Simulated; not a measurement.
## Si: nudged elastic band (part 1 of 2)

The run: nudged elastic band of Si (defect cell, 15 atoms in the cell). Method and program: DFT with PBE, PAW plane waves, no spin polarisation.

The structure derives from an entry of the Crystallography Open Database. Figures and captions count atoms from 1; the log counts them from 0 in places.

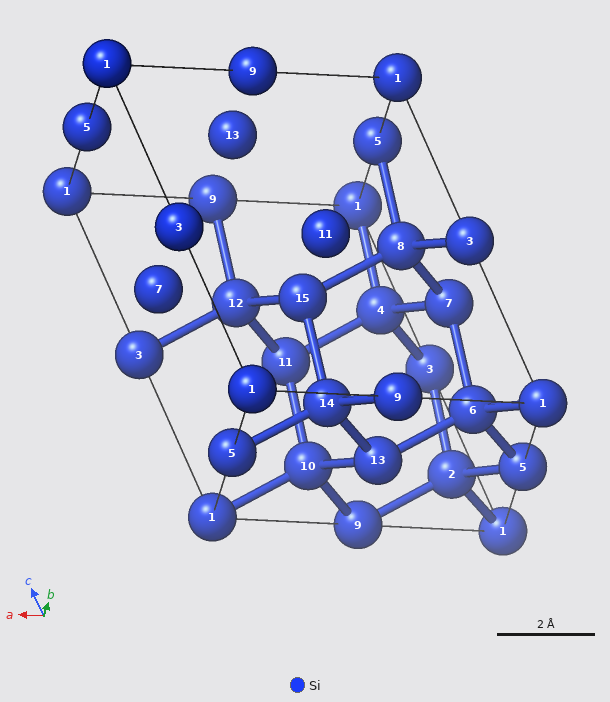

The starting structure (ball-and-stick view of the cell of the calculation, seen at an oblique angle; atoms are numbered from 1 in the order of the input). Near neighbours in the crystal (not all of them lie inside the picture): Si has 4 Si at 2.26 to 2.42 Å; Si has 3 Si at 2.26 to 2.41 Å.

## Summary

| quantity | value |
| --- | --- |
| outcome | converged |
| highest image above the start | 0.785 eV |
| highest image above the end | 0.785 eV |
| electrons treated | 60 |
| hardware | 4 threads of Arm Neoverse V1, 24 GiB of memory available, shared host |
| wall time | 37 s (CPU time 2.1 min) |
| peak memory | 1.1 GiB |

## Remarks

The k-point mesh may be coarse for a cell of this size, so the results may not be converged. Whether the highest image is a saddle point, and of what order, was not checked.

## Input
```yaml
crystal:
  lattice:
    - [0.0, 5.417612, 5.417612]
    - [5.417612, 0.0, 5.417612]
    - [5.417612, 5.417612, 0.0]
  atoms:
    - { symbol: Si, position: [-0.00320246, -0.00242566, 0.00335988] }
    - { symbol: Si, position: [0.13061588, 0.12403607, 0.12252033] }
    - { symbol: Si, position: [0.00091535, 0.00195491, 0.49992456] }
    - { symbol: Si, position: [0.12388682, 0.12517863, 0.62630312] }
    - { symbol: Si, position: [0.00077769, 0.51041619, -0.00047729] }
    - { symbol: Si, position: [0.12487187, 0.62386608, 0.12511793] }
    - { symbol: Si, position: [0.00147269, 0.50326952, 0.50409137] }
    - { symbol: Si, position: [0.11970717, 0.62178951, 0.62897046] }
    - { symbol: Si, position: [0.49865967, 0.00449176, -0.00119581] }
    - { symbol: Si, position: [0.62206865, 0.12340547, 0.12762575] }
    - { symbol: Si, position: [0.49743754, 0.00656401, 0.49926166] }
    - { symbol: Si, position: [0.62081734, 0.1257241, 0.62702072] }
    - { symbol: Si, position: [0.49749561, 0.50080369, 0.00113638] }
    - { symbol: Si, position: [0.62636952, 0.62380128, 0.12432145] }
    - { symbol: Si, position: [0.50437041, 0.49448344, 0.50276112] }
kpoints:
  mp_grid: { grid: [2, 2, 2] }
magnetization:
  spin_polarized: false
scf:
  occupations: { method: gaussian, width: 0.1 }
hamiltonian:
  pseudopotentials: { kind: paw }
  xc: pbe
basis:
  ecutwfc: 420
neb:
  images: 3
  relax_end_points: true
  climbing: true
  f_tol: 0.1
  max_iterations: 40
  order_check: false
  final_atoms:
    - { symbol: Si, position: [-0.00320246, -0.00242566, 0.00335988] }
    - { symbol: Si, position: [0.13061588, 0.12403607, 0.12252033] }
    - { symbol: Si, position: [0.00091535, 0.00195491, 0.49992456] }
    - { symbol: Si, position: [0.12388682, 0.12517863, 0.62630312] }
    - { symbol: Si, position: [0.00077769, 0.51041619, -0.00047729] }
    - { symbol: Si, position: [0.12487187, 0.62386608, 0.12511793] }
    - { symbol: Si, position: [0.00147269, 0.50326952, 0.50409137] }
    - { symbol: Si, position: [0.11970717, 0.62178951, 0.62897046] }
    - { symbol: Si, position: [0.49865967, 0.00449176, -0.00119581] }
    - { symbol: Si, position: [0.62206865, 0.12340547, 0.12762575] }
    - { symbol: Si, position: [0.49743754, 0.00656401, 0.49926166] }
    - { symbol: Si, position: [0.62081734, 0.1257241, 0.62702072] }
    - { symbol: Si, position: [0.49749561, 0.50080369, 0.00113638] }
    - { symbol: Si, position: [0.62636952, 0.62380128, 0.12432145] }
    - { symbol: Si, position: [0.62152008, 0.62459466, 0.6308696] }
```

Launch command:
```bash
dft run input.yaml --threads 4 --pin off --max-ram 8192MiB --backend cpu --events-out ev --progress --plain --runs-dir out
```

## The program's output
```
Warning: neb: disabling space-group detection — the band's intermediate images generally break the endpoint symmetry, so no spatial operation reduces the k-mesh or symmetrises the density, except that a semilocal band can use its path's symmetry ahead of convergence; time reversal is kept, so that k and −k are solved as one point where they differ and the mesh holds both, and exact exchange and, on two spinor components, a DFT+U term hold to it where the run has them: on two components no moment then forms, and a state that bears one, which a typed moment (crystal.atoms[].spin; refused beside efield: under a hybrid functional) reaches, can lie lower, under hf by electronvolts; crystal.symmetry.detect: false (a key that needs symmetry detection or time reversal refuses this as the deck is read) with time_reversal: false beside it drops time reversal too
Engine: dft, aarch64-unknown-linux-gnu
Pseudopotentials: kind: paw
Pseudopotential: Si, paw, valence charge 4, recommended cutoff 420 eV (normal), Si.paw
Functional definition: PBE
  parameter kappa = 0.804
  parameter beta = 0.06672455060314922
  exchange = pbe_x(kappa = kappa, mu = beta*pi^2/3)
  correlation = pbe_c(beta = beta)
parallel-image band execution: 3 concurrent image workers
NEB image 0
Crystal: 15 atoms, lattice volume = 318.019 Å³
Basis set: ecut = 420 eV, 6183 PW (Γ), exchange–correlation on 108×108×108 points (8 copies of the dense FFT grid, shifted against one another)
Bands: 45, of which v1, the nominal top of the filled ones, is band 30 counted from 1 (29 counted from 0)
Symmetry: 1 space group operations
k-points: 8
Non-local potential: Si, projectors of the file, l = 0: 2, l = 1: 2, l = 2: 2
PAW form: soft (Blöchl's): semilocal exchange-correlation on the pseudo side does not see the compensation charge
PAW one-centre angular grid: Si, 110 points (default); XC on 64 Gauss nodes
Initial density: superposition of atomic densities (neutral atoms: chi_scale 0, normalization atom), corrected by the library's trained network
Initial wavefunctions: pseudopotential atomic-orbital guess
Functional: x = pbe(κ = 0.804, μ = 0.2195149727645171), c = pbe(β = 0.06672455060314922)
SCF iter   1: F=—  HF=-9533.267748 eV  |F-HF|=—  |Δ(HF+E_count)|=         —  Δρ=2.50e-3  dr2=9.09e-2  ethr=1.77e-3  ⟨swp⟩=11.2  Hψ=2200  notcnv=0  defer=4
preconditioner: auto → Resta (q_TF=auto, 2.066 Å⁻¹)  ε∞=5.4  [insulator: Δε(μ)=1.103 eV  Ē_g=7.669 eV  σ=0.100 eV  W_gap=0.67  n_scr=58 (ndim 8)  ℏωp=16.1 eV  f_vac=0.000  D(μ)=5.38/eV (n_scr^D=26)  ε∞_Penn≈5.4]
SCF iter   2: F=—  HF=-9533.251139 eV  |F-HF|=—  |Δ(HF+E_count)|=   1.66e-2  Δρ=1.28e-3  dr2=1.41e-2  ethr=1.51e-4  ⟨swp⟩=1.0  Hψ=424  notcnv=0  defer=6
SCF iter   3: F=—  HF=-9533.248297 eV  |F-HF|=—  |Δ(HF+E_count)|=   2.84e-3  Δρ=4.16e-4  dr2=1.02e-3  ethr=2.35e-5  ⟨swp⟩=2.2  Hψ=479  notcnv=0  defer=6
SCF iter   4: F=—  HF=-9533.248359 eV  |F-HF|=—  |Δ(HF+E_count)|=   6.16e-5  Δρ=1.16e-4  dr2=7.55e-5  ethr=1.71e-6  ⟨swp⟩=2.4  Hψ=547  notcnv=0  defer=6
SCF iter   5: F=—  HF=-9533.248404 eV  |F-HF|=—  |Δ(HF+E_count)|=   4.55e-5  Δρ=3.60e-5  dr2=9.43e-6  ethr=1.26e-7  ⟨swp⟩=2.1  Hψ=503  notcnv=0  defer=6
SCF iter   6: F=—  HF=-9533.248407 eV  |F-HF|=—  |Δ(HF+E_count)|=   2.86e-6  Δρ=1.21e-5  dr2=1.16e-6  ethr=1.57e-8  ⟨swp⟩=2.6  Hψ=615  notcnv=0  defer=6
SCF iter   7: F=-9533.248407 eV  HF=-9533.248407 eV  |F-HF|=2.77e-8  |Δ(HF+E_count)|=   1.84e-7  Δρ=2.94e-6  dr2=4.34e-8  ethr=1.67e-10  ⟨swp⟩=3.2  Hψ=1338  notcnv=0
SCF 1 converged in 7 iterations: F = -9533.248407 eV  dr2 = 4.34e-8
  greatest PAW one-centre occupation: 0.659 electrons in one spin orbital (limit 2), on the Si atom at site 14 (counted from 0), in its partial waves of l = 0
NSCF: frozen V_eff on 8 k-points
NEB image 4
SCF iter   1: F=—  HF=-9533.277751 eV  |F-HF|=—  |Δ(HF+E_count)|=         —  Δρ=2.48e-3  dr2=9.15e-2  ethr=1.77e-3  ⟨swp⟩=10.9  Hψ=2175  notcnv=0  defer=1
preconditioner: auto → Resta (q_TF=auto, 2.066 Å⁻¹)  ε∞=5.4  [insulator: Δε(μ)=1.146 eV  Ē_g=7.669 eV  σ=0.100 eV  W_gap=0.57  n_scr=58 (ndim 8)  ℏωp=16.1 eV  f_vac=0.000  D(μ)=5.14/eV (n_scr^D=26)  ε∞_Penn≈5.4]
SCF iter   2: F=—  HF=-9533.261152 eV  |F-HF|=—  |Δ(HF+E_count)|=   1.66e-2  Δρ=1.26e-3  dr2=1.37e-2  ethr=1.53e-4  ⟨swp⟩=1.0  Hψ=424  notcnv=0  defer=3
SCF iter   3: F=—  HF=-9533.258453 eV  |F-HF|=—  |Δ(HF+E_count)|=   2.70e-3  Δρ=4.23e-4  dr2=1.02e-3  ethr=2.28e-5  ⟨swp⟩=2.0  Hψ=433  notcnv=0  defer=3
SCF iter   4: F=—  HF=-9533.258519 eV  |F-HF|=—  |Δ(HF+E_count)|=   6.64e-5  Δρ=1.26e-4  dr2=1.00e-4  ethr=1.70e-6  ⟨swp⟩=2.1  Hψ=487  notcnv=0  defer=3
SCF iter   5: F=—  HF=-9533.258545 eV  |F-HF|=—  |Δ(HF+E_count)|=   2.63e-5  Δρ=4.26e-5  dr2=1.25e-5  ethr=1.67e-7  ⟨swp⟩=2.2  Hψ=499  notcnv=0  defer=3
SCF iter   6: F=—  HF=-9533.258550 eV  |F-HF|=—  |Δ(HF+E_count)|=   4.58e-6  Δρ=1.13e-5  dr2=6.61e-7  ethr=2.08e-8  ⟨swp⟩=2.4  Hψ=558  notcnv=0  defer=3
SCF iter   7: F=-9533.258550 eV  HF=-9533.258550 eV  |F-HF|=2.13e-8  |Δ(HF+E_count)|=   4.46e-7  Δρ=2.66e-6  dr2=3.29e-8  ethr=1.67e-10  ⟨swp⟩=5.0  Hψ=1155  notcnv=0
SCF 2 converged in 7 iterations: F = -9533.258550 eV  dr2 = 3.29e-8
[... from here on the iterations of each SCF are left out, up to the last one ...]
NSCF: frozen V_eff on 8 k-points
NEB end point (image 0): max|allowed force component| = 1.104e0 eV/Å (the criterion of neb.relax_end_points is 2.000e-2)
NEB end point (image 4): max|allowed force component| = 9.997e-1 eV/Å (the criterion of neb.relax_end_points is 2.000e-2)
NEB image 0, for its relaxation
Initial density: handed on by an earlier stage of this run
Initial wavefunctions: those handed on with the density
preconditioner: auto → Resta (q_TF=auto, 2.066 Å⁻¹)  ε∞=5.4  [insulator: Δε(μ)=1.010 eV  Ē_g=7.657 eV  σ=0.100 eV  W_gap=0.72  n_scr=58 (ndim 8)  ℏωp=16.1 eV  f_vac=0.000  D(μ)=5.33/eV (n_scr^D=26)  ε∞_Penn≈5.4]
SCF 3 converged in 2 iterations: F = -9533.248407 eV  dr2 = 1.51e-8
NEB image 0, for its relaxation
preconditioner: auto → Resta (q_TF=auto, 2.066 Å⁻¹)  ε∞=5.5  [insulator: Δε(μ)=1.092 eV  Ē_g=7.638 eV  σ=0.100 eV  W_gap=0.77  n_scr=58 (ndim 8)  ℏωp=16.1 eV  f_vac=0.000  D(μ)=5.20/eV (n_scr^D=26)  ε∞_Penn≈5.5]
SCF 4 converged in 7 iterations: F = -9533.431616 eV  dr2 = 2.21e-8
NEB image 0, for its relaxation
preconditioner: auto → Resta (q_TF=auto, 2.066 Å⁻¹)  ε∞=5.5  [insulator: Δε(μ)=1.042 eV  Ē_g=7.623 eV  σ=0.100 eV  W_gap=0.79  n_scr=58 (ndim 8)  ℏωp=16.1 eV  f_vac=0.000  D(μ)=5.25/eV (n_scr^D=26)  ε∞_Penn≈5.5]
SCF 5 converged in 6 iterations: F = -9533.447014 eV  dr2 = 5.79e-8
NEB image 0, for its relaxation
preconditioner: auto → Resta (q_TF=auto, 2.066 Å⁻¹)  ε∞=5.5  [insulator: Δε(μ)=1.046 eV  Ē_g=7.626 eV  σ=0.100 eV  W_gap=0.81  n_scr=58 (ndim 8)  ℏωp=16.1 eV  f_vac=0.000  D(μ)=5.29/eV (n_scr^D=26)  ε∞_Penn≈5.5]
SCF 6 converged in 5 iterations: F = -9533.447812 eV  dr2 = 7.21e-8
NEB image 0
preconditioner: auto → Resta (q_TF=auto, 2.066 Å⁻¹)  ε∞=5.5  [insulator: Δε(μ)=1.052 eV  Ē_g=7.625 eV  σ=0.100 eV  W_gap=0.81  n_scr=58 (ndim 8)  ℏωp=16.1 eV  f_vac=0.000  D(μ)=5.28/eV (n_scr^D=26)  ε∞_Penn≈5.5]
SCF 7 converged in 2 iterations: F = -9533.447812 eV  dr2 = 2.88e-8
NSCF: frozen V_eff on 8 k-points
NEB end point (image 0): relaxed in 20 SCF iterations, 0.199405 eV lower, largest move of an atom 0.079 Å; not tested for a saddle point
NEB image 4, for its relaxation
preconditioner: auto → Resta (q_TF=auto, 2.066 Å⁻¹)  ε∞=5.4  [insulator: Δε(μ)=1.089 eV  Ē_g=7.657 eV  σ=0.100 eV  W_gap=0.75  n_scr=58 (ndim 8)  ℏωp=16.1 eV  f_vac=0.000  D(μ)=5.53/eV (n_scr^D=26)  ε∞_Penn≈5.4]
SCF 8 converged in 2 iterations: F = -9533.258550 eV  dr2 = 1.08e-8
NEB image 4, for its relaxation
preconditioner: auto → Resta (q_TF=auto, 2.066 Å⁻¹)  ε∞=5.5  [insulator: Δε(μ)=1.103 eV  Ē_g=7.639 eV  σ=0.100 eV  W_gap=0.79  n_scr=58 (ndim 8)  ℏωp=16.1 eV  f_vac=0.000  D(μ)=5.22/eV (n_scr^D=26)  ε∞_Penn≈5.5]
SCF 9 converged in 7 iterations: F = -9533.431558 eV  dr2 = 2.89e-8
NEB image 4, for its relaxation
preconditioner: auto → Resta (q_TF=auto, 2.066 Å⁻¹)  ε∞=5.5  [insulator: Δε(μ)=1.059 eV  Ē_g=7.626 eV  σ=0.100 eV  W_gap=0.80  n_scr=58 (ndim 8)  ℏωp=16.1 eV  f_vac=0.000  D(μ)=5.27/eV (n_scr^D=26)  ε∞_Penn≈5.5]
SCF 10 converged in 6 iterations: F = -9533.447640 eV  dr2 = 4.75e-8
NEB image 4
preconditioner: auto → Resta (q_TF=auto, 2.066 Å⁻¹)  ε∞=5.5  [insulator: Δε(μ)=1.038 eV  Ē_g=7.623 eV  σ=0.100 eV  W_gap=0.80  n_scr=58 (ndim 8)  ℏωp=16.1 eV  f_vac=0.000  D(μ)=5.27/eV (n_scr^D=26)  ε∞_Penn≈5.5]
SCF 11 converged in 2 iterations: F = -9533.447640 eV  dr2 = 2.05e-8
NSCF: frozen V_eff on 8 k-points
NEB end point (image 4): relaxed in 15 SCF iterations, 0.189090 eV lower, largest move of an atom 0.083 Å; not tested for a saddle point
NEB image 1
preconditioner: auto → Resta (q_TF=auto, 2.066 Å⁻¹)  ε∞=5.6  [insulator: Δε(μ)=0.683 eV  Ē_g=7.536 eV  σ=0.100 eV  W_gap=0.66  n_scr=58 (ndim 8)  ℏωp=16.1 eV  f_vac=0.000  D(μ)=3.86/eV (n_scr^D=14)  ε∞_Penn≈5.6]
SCF 12 converged in 7 iterations: F = -9533.066343 eV  dr2 = 3.68e-8
NEB image 2
preconditioner: auto → Kerker (q_TF=auto, 2.066 Å⁻¹)  [metal: Δε(μ)=0.082 eV  Ē_g=7.478 eV  σ=0.100 eV  W_gap=0.43  n_scr=58 (ndim 8)  ℏωp=16.1 eV  f_vac=0.000  D(μ)=5.73/eV (n_scr^D=26)]
SCF 13 converged in 8 iterations: F = -9532.599157 eV  dr2 = 6.11e-9
NEB image 3
preconditioner: auto → Resta (q_TF=auto, 2.066 Å⁻¹)  ε∞=5.6  [insulator: Δε(μ)=0.675 eV  Ē_g=7.535 eV  σ=0.100 eV  W_gap=0.66  n_scr=58 (ndim 8)  ℏωp=16.1 eV  f_vac=0.000  D(μ)=3.86/eV (n_scr^D=14)  ε∞_Penn≈5.6]
SCF 14 converged in 7 iterations: F = -9533.061617 eV  dr2 = 3.48e-8
NEB iter   1: max|band force component| = 5.371e-1 eV/Å  barrier→ = 0.8487 eV  barrier← = 0.8485 eV  Δτ_max = 0.0778 Å  (40 SCF iters)
NEB image 1
preconditioner: auto → Resta (q_TF=auto, 2.066 Å⁻¹)  ε∞=5.6  [insulator: Δε(μ)=0.767 eV  Ē_g=7.533 eV  σ=0.100 eV  W_gap=0.67  n_scr=58 (ndim 8)  ℏωp=16.1 eV  f_vac=0.000  D(μ)=3.96/eV (n_scr^D=14)  ε∞_Penn≈5.6]
SCF 15 converged in 7 iterations: F = -9533.242265 eV  dr2 = 5.22e-9
NEB image 2
preconditioner: auto → Resta (q_TF=auto, 2.066 Å⁻¹)  ε∞=5.7  [insulator: Δε(μ)=0.276 eV  Ē_g=7.446 eV  σ=0.100 eV  W_gap=0.57  n_scr=58 (ndim 8)  ℏωp=16.1 eV  f_vac=0.000  D(μ)=6.83/eV (n_scr^D=50)  ε∞_Penn≈5.7]
preconditioner: auto → Kerker (q_TF=auto, 2.066 Å⁻¹)  [metal: Δε(μ)=0.004 eV  Ē_g=7.444 eV  σ=0.100 eV  W_gap=0.02  n_scr=58 (ndim 8)  ℏωp=16.1 eV  f_vac=0.000  D(μ)=6.67/eV (n_scr^D=50)]
SCF 16 converged in 7 iterations: F = -9532.649175 eV  dr2 = 7.16e-9
NEB image 3
preconditioner: auto → Resta (q_TF=auto, 2.066 Å⁻¹)  ε∞=5.6  [insulator: Δε(μ)=0.764 eV  Ē_g=7.533 eV  σ=0.100 eV  W_gap=0.67  n_scr=58 (ndim 8)  ℏωp=16.1 eV  f_vac=0.000  D(μ)=3.95/eV (n_scr^D=14)  ε∞_Penn≈5.6]
SCF 17 converged in 7 iterations: F = -9533.241259 eV  dr2 = 5.02e-9
NEB iter   2: max|band force component| = 1.451e-1 eV/Å  barrier→ = 0.7986 eV  barrier← = 0.7985 eV  CI = image 2  Δτ_max = 0.0249 Å  (21 SCF iters)
NEB image 1
preconditioner: auto → Resta (q_TF=auto, 2.066 Å⁻¹)  ε∞=5.6  [insulator: Δε(μ)=0.827 eV  Ē_g=7.542 eV  σ=0.100 eV  W_gap=0.67  n_scr=58 (ndim 8)  ℏωp=16.1 eV  f_vac=0.000  D(μ)=4.04/eV (n_scr^D=14)  ε∞_Penn≈5.6]
SCF 18 converged in 6 iterations: F = -9533.267924 eV  dr2 = 2.01e-8
NEB image 2
preconditioner: auto → Kerker (q_TF=auto, 2.066 Å⁻¹)  [metal: Δε(μ)=0.051 eV  Ē_g=7.441 eV  σ=0.100 eV  W_gap=0.27  n_scr=58 (ndim 8)  ℏωp=16.1 eV  f_vac=0.000  D(μ)=6.42/eV (n_scr^D=26)]
preconditioner: auto → Resta (q_TF=auto, 2.066 Å⁻¹)  ε∞=5.7  [insulator: Δε(μ)=0.285 eV  Ē_g=7.444 eV  σ=0.100 eV  W_gap=0.53  n_scr=58 (ndim 8)  ℏωp=16.1 eV  f_vac=0.000  D(μ)=6.67/eV (n_scr^D=50)  ε∞_Penn≈5.7]
SCF 19 converged in 6 iterations: F = -9532.662919 eV  dr2 = 3.25e-8
  greatest PAW one-centre occupation: 0.662 electrons in one spin orbital (limit 2), on the Si atom at site 14 (counted from 0), in its partial waves of l = 0
NEB image 3
iter 1 solved again at ethr=1.29e-5 eV; its pass at ethr=3.10e-3 eV (dr2=7.77e-3 eV) is discarded
SCF iter   1: F=—  HF=-9533.270240 eV  |F-HF|=—  |Δ(HF+E_count)|=         —  Δρ=1.25e-3  dr2=9.55e-3  ethr=1.29e-5  ⟨swp⟩=3.0  Hψ=1928  notcnv=0
SCF iter   2: F=—  HF=-9533.268576 eV  |F-HF|=—  |Δ(HF+E_count)|=   1.66e-3  Δρ=5.90e-4  dr2=1.11e-3  ethr=1.29e-5  ⟨swp⟩=2.2  Hψ=469  notcnv=0
SCF iter   3: F=—  HF=-9533.268436 eV  |F-HF|=—  |Δ(HF+E_count)|=   1.40e-4  Δρ=1.79e-4  dr2=8.69e-5  ethr=1.85e-6  ⟨swp⟩=2.4  Hψ=477  notcnv=0
SCF iter   4: F=—  HF=-9533.268424 eV  |F-HF|=—  |Δ(HF+E_count)|=   1.25e-5  Δρ=2.32e-5  dr2=5.43e-6  ethr=1.45e-7  ⟨swp⟩=2.4  Hψ=577  notcnv=0
SCF iter   5: F=—  HF=-9533.268424 eV  |F-HF|=—  |Δ(HF+E_count)|=   1.76e-7  Δρ=7.21e-6  dr2=3.08e-7  ethr=9.05e-9  ⟨swp⟩=2.0  Hψ=515  notcnv=0
SCF iter   6: F=-9533.268424 eV  HF=-9533.268424 eV  |F-HF|=1.25e-9  |Δ(HF+E_count)|=   1.63e-7  Δρ=2.10e-6  dr2=2.76e-8  ethr=1.67e-10  ⟨swp⟩=4.5  Hψ=1126  notcnv=0
SCF 20 converged in 6 iterations: F = -9533.268424 eV  dr2 = 2.76e-8
NEB image 1
NSCF: frozen V_eff on 8 k-points
NEB image 3
NSCF: frozen V_eff on 8 k-points
NEB image 2
NSCF: frozen V_eff on 8 k-points
the band table was solved once a step of the walk had ended and its energy, with any forces and stress, was formed, with the checks that follow a solve (1953 applications of the Hamiltonian). They found nothing against the state; the energy, forces and stress were not computed again (output.eigenvalues in the input reference)
NEB iter   3: max|band force component| = 3.254e-2 eV/Å  barrier→ = 0.7849 eV  barrier← = 0.7847 eV  CI = image 2  Δτ_max = 0.0000 Å  (18 SCF iters)
```
